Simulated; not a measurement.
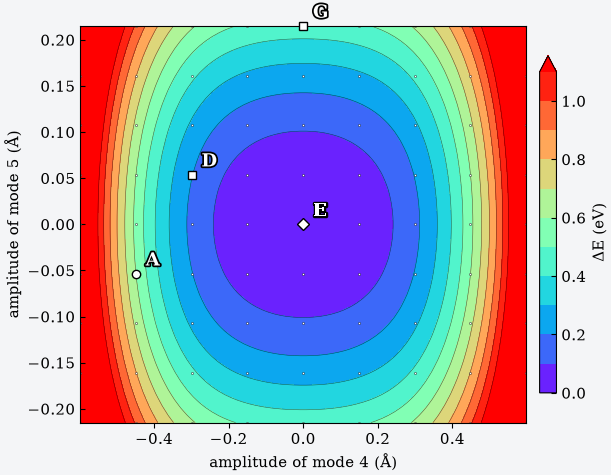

SnO2 (P4_2/mnm, No. 136; 6 atoms in the cell). The energy is mapped over two normal modes frozen in (zone-centre modes of the 6-atom cell of this scan). First axis: amplitude of mode 4 (103 cm⁻¹), largest displacement. Second axis: amplitude of mode 5 (143 cm⁻¹), largest displacement. Nothing is relaxed (the cell and all other modes fixed). Grid: 9 × 9 points; 25 points were computed and 56 follow by symmetry. Points are written as (first, second). All energies are given in eV per cell relative to the lowest grid point. Theory: DFT PBEsol, scalar-relativistic, plane waves, PAW. Settings: cutoff 520 eV, k-mesh 6×6×8 in the order of the run's cell vectors, gaussian smearing 0.05 eV, no spin polarisation.

The picture shows filled contours, dots at the grid points, one colour for all values above the top of the scale, lettered points. Between grid points the surface is interpolated.

Is D the lowest point of the computed grid?

No. D lies 0.20 eV above the lowest grid point, which is at (0.000 Å, 0.000 Å).

What kind of point is each of A, E: minimum, saddle, maximum or slope?

A: on a slope; E: minimum. (In these two coordinates alone; a stationary point may lie a little off the grid point.)

PAW datasets: the set soft_1.

The run behind this (6 atoms in its input) took 8.7 min of wall time on 2 threads of Arm Neoverse N1. The command was `dft run input.yaml --threads 2 --pin off --max-ram 4096MiB --backend cpu --events-out ev --progress --plain --runs-dir out`. The host was shared, and the program was a development build.
